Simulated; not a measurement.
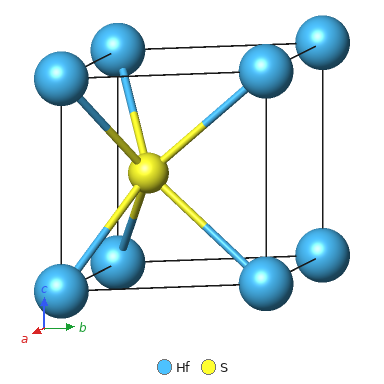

System: a slab cut from HfS (slab content Hf₄S₄), space group P-6m2 (No. 187). The picture shows the bulk cell.

The given structure:
```
CELL_PARAMETERS angstrom
3.39856 0.00000 0.00000
-1.69928 2.94324 0.00000
0.00000 0.00000 3.45118
ATOMIC_POSITIONS crystal
Hf 0.00000 0.00000 0.00000
S 0.66667 0.33333 0.50000
```

Input of one of the runs behind the figure:
```
crystal:
  lattice:
    - [3.3985585983, 0.0, 0.0]
    - [-1.6992792991, 2.9432380824, 0.0]
    - [0.0, 0.0, 27.0791349422]
  atoms:
    - { symbol: S, position: [0.6666666667, 0.3333333333, 0.2769660115] }
    - { symbol: Hf, position: [0.0, 0.0, 0.3406900082] }
    - { symbol: S, position: [0.6666666667, 0.3333333333, 0.4044140049] }
    - { symbol: Hf, position: [0.0, 0.0, 0.4681380016] }
    - { symbol: S, position: [0.6666666667, 0.3333333333, 0.5318619984] }
    - { symbol: Hf, position: [0.0, 0.0, 0.5955859951] }
    - { symbol: S, position: [0.6666666667, 0.3333333333, 0.6593099918] }
    - { symbol: Hf, position: [0.0, 0.0, 0.7230339885] }
basis:
  ecutwfc: 420
kpoints:
  mp_grid: { grid: [12, 12, 1] }
hamiltonian:
  xc: pbe
scf:
  occupations: { method: gaussian, width: 0.1 }
output:
  forces: true
  eigenvalues: true
  write_density: true
  write_potential: true
  elf: true
  volumetric_format: npy
relax:
  adjacent_minimum: "off"
  f_tol: 0.02
  max_steps: 60
efield:
  axis: 3
  dipole_correction: true
  ramp_width: 0.04
```

Launched with:
```bash
dft run input.yaml --threads 1 --pin off --max-ram 2560MiB --backend cpu --events-out ev --progress --plain --runs-dir out
```

How it was computed, with an electronic-structure code: spacing and rumpling of the atomic planes of a slab cut from the relaxed bulk cell along the Miller plane (conventional indices), bottom to top, after all atoms relax, plane waves with PAW datasets, Γ-centred k mesh. Level: PBE, no spin polarisation.

```csv
setting,value
space group in which the indices count,187
Miller index h,0
Miller index k,0
Miller index l,1
top plane,Hf
bottom plane,S
planes,8
surface cell,"(1, 1)"
slab thickness as cut,12.08 Å
vacuum,15 Å
surface area,10 Å²
surface a,3.399 Å
surface b,3.399 Å
surface angle,120 °
slab atoms,8
wave cutoff,420 eV
k mesh,12×12×1
occupations,Gaussian
smearing width,0.1 eV
boundary,dipole corrected
```

Predict the spacing change of each pair of planes. The cases: 1–2; 2–3; 3–4; 4–5; 5–6; 6–7; 7–8.

The least value, −0.192 Å, is that of 1–2, and the largest, 0.097 Å, that of 2–3. In rising order: 1–2 (−0.192), 3–4 (−0.017), 6–7 (−0.011), 7–8 (0.001), 4–5 (0.008), 5–6 (0.012), 2–3 (0.097), in Å. The spacing to next, in Å, is 1.533 for 1–2, 1.822 for 2–3, 1.709 for 3–4, 1.734 for 4–5, 1.737 for 5–6, 1.714 for 6–7 and 1.726 for 7–8. The content of the two planes is S and Hf for 1–2, Hf and S for 2–3, S and Hf for 3–4, Hf and S for 4–5, S and Hf for 5–6, Hf and S for 6–7 and S and Hf for 7–8.

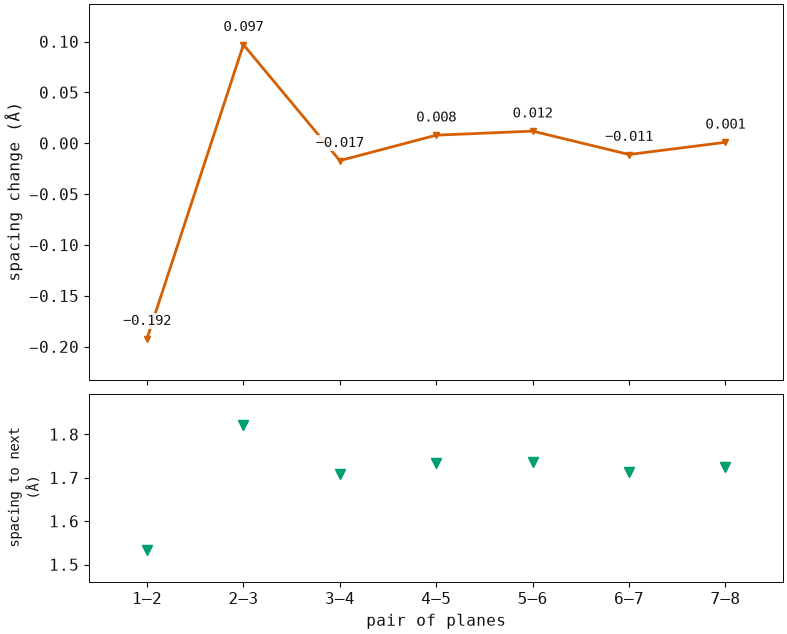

Note: xc potential rough in thin density.

Wall times: PBE single point (2 runs, 2 to 8 atoms), 26 to 36 s each; PBE cell relaxation (2 atoms), 92 s; PBE relaxation (8 atoms), 4.1 min. They ran on one thread of various AMD EPYC, Arm Neoverse and Intel Xeon processors. The times give a sense of scale, and aren't a controlled comparison. The hosts were shared, and the program was a development build.
